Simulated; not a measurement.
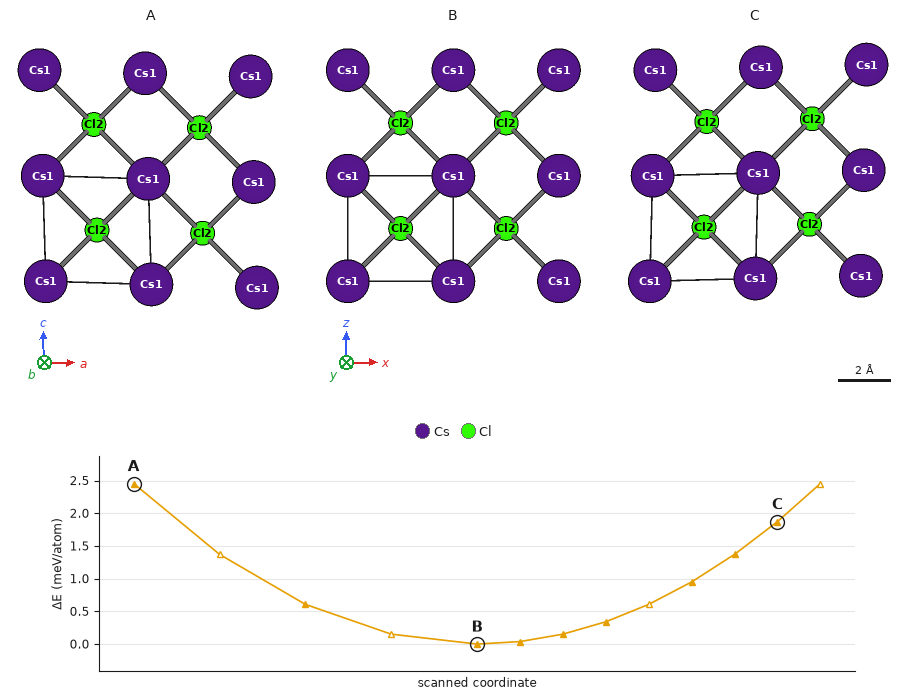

A scan of a crystal of CsCl (Pm-3m) along one coordinate. x, y and z are the Cartesian axes of the input. Hollow markers are points alike by symmetry, not computed again. The picture is a ball-and-stick view of the cell of the calculation, repeated 2 × 2 × 2 with one cell outlined, seen along the b axis.

The calculation used DFT PBEsol, scalar-relativistic, plane waves, PAW. Set-up: plane-wave cutoff 420 eV; k-point mesh 6 × 6 × 6; occupations gaussian; smearing width 0.05 eV; no spin polarisation. Energies (free energies at the smearing named) are counted from the cell as listed in its source, which wasn't relaxed.

Q: Which coordinate changes from frame to frame?

A: The cell is strained in shear in the xz plane, with the atoms kept at their fractional coordinates. In the frames the strain is −0.06 (A), 0.00 (B), 0.0525 (C). Of the computed points the lowest is at the strain 0.00, 0.00 meV/atom. At the ends of the scan the energy is 2.45 meV/atom (−0.06) and 2.45 meV/atom (0.06). The unrelaxed reference is under a pressure of −0.7 GPa. The distortion takes the space group from Pm-3m to Cmmm. At the strain −0.06 the cell of the drawing goes a 4.123 → 4.125 Å, c 4.123 → 4.125 Å, β 90.0° → 93.4°.

Run times: 9 of the runs behind this (PBEsol single point; inputs of 2 atoms) took 1.1 to 2.9 s of wall time each (median 2.3 s), on one thread (processor not recorded). The program was a development build.
